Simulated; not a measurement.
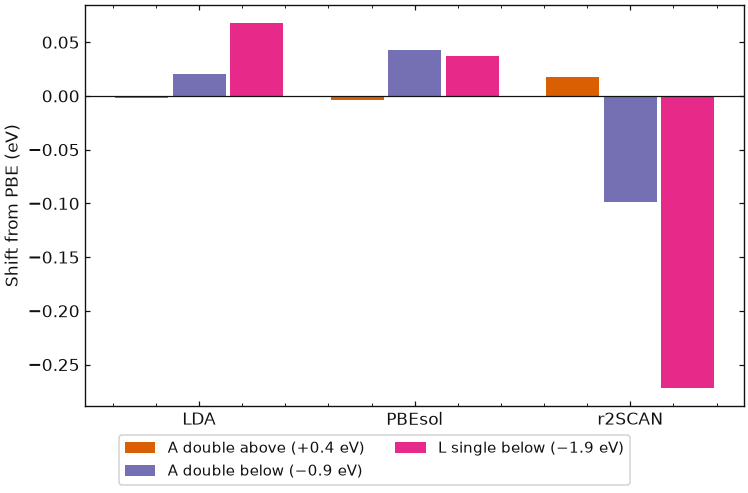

Levels near the Fermi level of AlB2-type ZrB2, space group P6/mmm (No. 191), 3 atoms in the cell (a = 3.170 Å, c = 3.533 Å (hexagonal axes)), a metal, by four methods on one cell, as shifts from PBE. Each level is counted from the Fermi level of its run and named by k point, degeneracy (spin aside) and side; the legend gives its PBE energy.

> Which method departs most from PBE, and how?

r2SCAN: it moves A double above by +0.02 eV, A double below by −0.10 eV and L single below by −0.27 eV. At these levels the other methods stay within 0.07 eV of PBE.

| method | A double above (eV) | A double below (eV) | L single below (eV) |
| --- | --- | --- | --- |
| LDA | 0.41 | −0.86 | −1.85 |
| PBE | 0.42 | −0.88 | −1.92 |
| PBEsol | 0.41 | −0.83 | −1.88 |
| r2SCAN | 0.43 | −0.98 | −2.19 |

Settings. LDA: all-electron LAPW, 10×10×8 k mesh, Fermi-Dirac smearing of 0.05 eV. PBE: all-electron LAPW, 10×10×8 k mesh, Fermi-Dirac smearing of 0.05 eV. PBEsol: all-electron LAPW, 10×10×8 k mesh, Fermi-Dirac smearing of 0.05 eV. r2SCAN: all-electron LAPW, 10×10×8 k mesh, Fermi-Dirac smearing of 0.05 eV. No run carries moments or holds spin-orbit coupling.

The Fermi levels are those of this mesh and smearing.

Wall times with 3 atoms in the input: PBEsol single point, 5.4 s; PBE single point, 5.4 s; LDA band structure, 5.9 s; r2SCAN band structure, 7.2 s. They ran on 2 threads of Arm Neoverse V2. Launch command of the longest: `dft run input.yaml --threads 2 --pin off --max-ram 8192MiB --backend cpu --events-out ev --progress --plain --runs-dir out`. This isn't a like-for-like benchmark. The hosts were shared, and the program was a development build.
